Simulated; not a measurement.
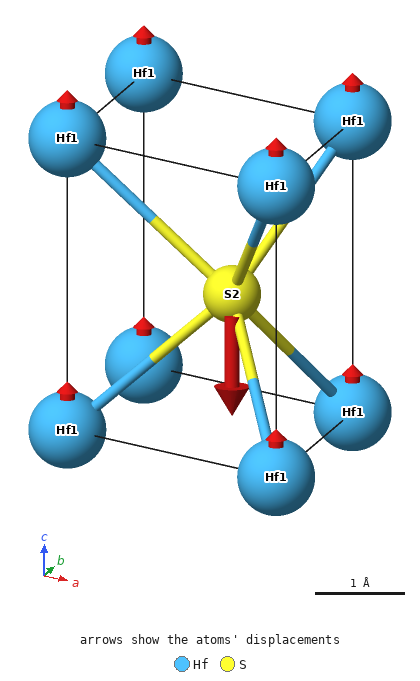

The lowest optical mode of crystalline HfS, space group P-6m2 (No. 187), at the zone centre. The red arrows give the relative displacements of the atoms. Style: ball-and-stick. Shown: the cell of the calculation, slightly off an axis.

Theory: DFT LDA, scalar-relativistic, plane waves, PAW. Set-up: plane-wave cutoff 420 eV; k-point mesh 12 × 12 × 12; occupations fermi dirac; smearing width 0.15 eV; no spin polarisation.

The frequencies depend somewhat on the k-mesh and the smearing.

Question: Is this crystal at a minimum with respect to the drawn distortion?

Answer: Yes: this softest mode has a real frequency, and so have all others here. That speaks for this wave vector alone: the rest of the zone isn't judged here. This is the A₂″ mode at 320 cm⁻¹, the lowest optical level, infrared-active by symmetry. The S sublattice moves against the Hf sublattice, along c; the kinetic energy is shared as S 85 %, Hf 15 %. In this calculation the crystal has no gap, so free carriers would screen its infrared response.

Timing: the LDA phonon run behind this took 22 min of wall time on 2 threads of Intel Xeon at 2.5 GHz (Skylake/Cascade Lake), with a peak memory of 1.9 GiB. Command: `dft run input.yaml --threads 2 --pin off --max-ram 7168MiB --backend cpu --events-out ev --progress --plain --runs-dir out`. The host was shared, so the time is rough. The program was a development build.
